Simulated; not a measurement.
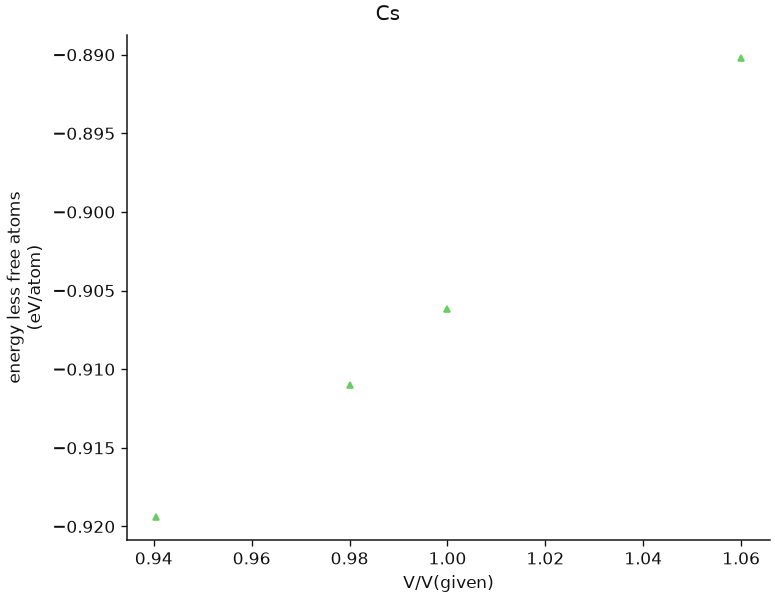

Plotted: energy less free atoms against V/V(given) for Cs, space group I4_1/amd (No. 141).

The given structure:
```
CELL_PARAMETERS angstrom
-2.55385 2.55385 9.59607
2.55385 -2.55385 9.59607
2.55385 2.55385 -9.59607
ATOMIC_POSITIONS crystal
Cs 0.25000 0.75000 0.50000
Cs 0.50000 0.50000 0.00000
```

How it was computed, with an electronic-structure code: periodic Kohn-Sham DFT of a crystal at fixed atoms, scaled to the stated factor times the given cell, energy less spherical unpolarised free atoms. Level: LDA.

- method: all-electron LAPW
- relativity: scalar
- k mesh: 9×9×9
- occupations: Fermi–Dirac
- smearing width: 0.03 eV
- basis error target: 0.25 (meV/atom)
- nucleus: Gaussian

V(given) is 125.17 Å³/atom.

The point at V/V(given) 1.020 is left out of the plot. What does the calculation give there?

| V/V(given) | energy less free atoms (eV/atom) |
| --- | --- |
| 1.020 | −0.9011 |

Caveats: no spin-orbit coupling on heavy atoms; the volumes run don't bracket the minimum of the energy, so any equilibrium value is extrapolated; the atomic fractions, and in a volume scan the shape, are frozen while scaling, which makes layered, chain and framework solids too stiff.

Run times: 5 timed runs behind this (inputs of 2 atoms) needed 11 to 17 s of wall time each (median 11 s), on one thread (processor not recorded). Launch command: `dft run input.yaml --threads 1 --pin off --max-ram 2048MiB --backend cpu --events-out ev --progress --plain --runs-dir out`. The program was a development build.
